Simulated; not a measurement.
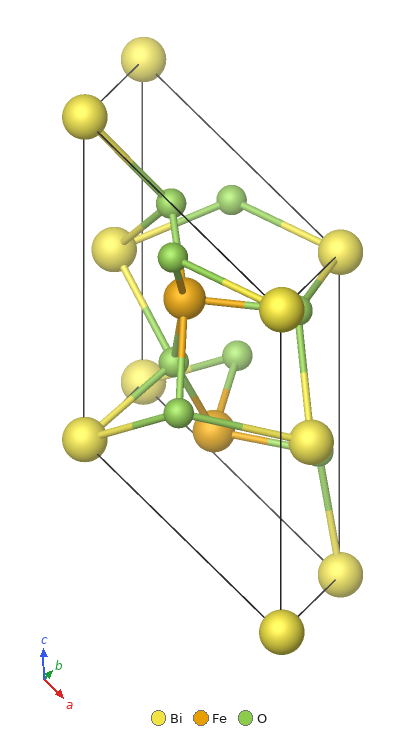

We look at a ball-and-stick model of the crystal slightly off an axis. One cell (the run's own, in a reduced setting) is framed, with atoms on its boundary repeated.

```
CELL_PARAMETERS angstrom
2.81864 4.88234 0.00026
-5.63764 0.00021 -0.00023
0.00032 -3.25484 4.70860
ATOMIC_POSITIONS crystal
Bi 0.00498 0.00262 0.00635
Bi 0.00502 0.50265 0.50636
Fe 0.44582 0.22305 0.66757
Fe 0.44580 0.72303 0.16757
O 0.92603 0.53549 0.86142
O 0.32718 0.39086 0.86139
O 0.47180 0.93663 0.86137
O 0.47181 0.03549 0.36138
O 0.92602 0.89086 0.36137
O 0.32719 0.43666 0.36141
```

Computational set-up: DFT, PAW plane waves, PBE+U, E_cut = 420 eV, k-points about 0.35 Å⁻¹ apart, Fermi-Dirac smearing of 0.1 eV, U_eff = 3.97 eV on Fe d, collinear spins.

Question: Describe the magnetic solution.

Answer: In the lowest state found: antiferromagnetic (within this cell). Site moments: 1 Fe +3.8 μB and 1 Fe −3.8 μB. The net spin moment of the whole cell is 0.0 μB.

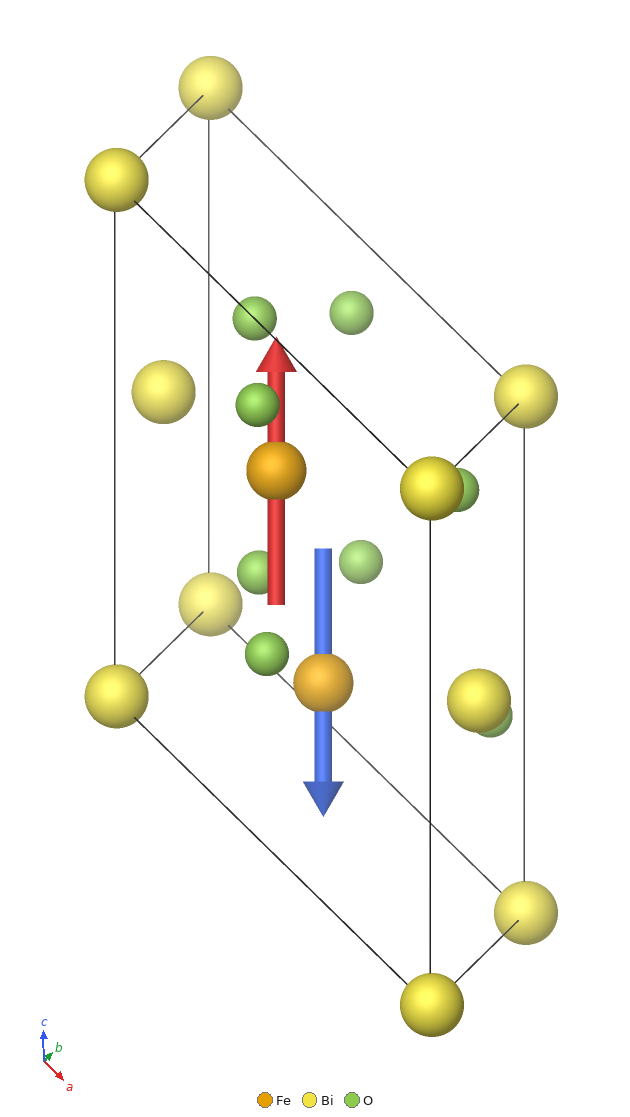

Arrows are the site magnetic moments above 0.25 μB (those induced on non-metal atoms are left out); longer means larger, and red and blue are up and down (without spin-orbit coupling the axis itself is arbitrary).

Origin of the cell: a measured structure from the Crystallography Open Database, scaled to 99.7 % of the listed volume. The picture shows the end point of a geometry optimisation with DFT, PAW plane waves, PBE+U.

The run behind this (10 atoms in its input) took 8 min of wall time on 2 threads of Arm Neoverse V1, with a peak memory of 0.82 GiB. The command was `dft run input.yaml --threads 2 --pin off --max-ram 4096MiB --backend cpu --events-out ev --progress --plain --runs-dir out`. The host was shared with other jobs. The program was a development build.
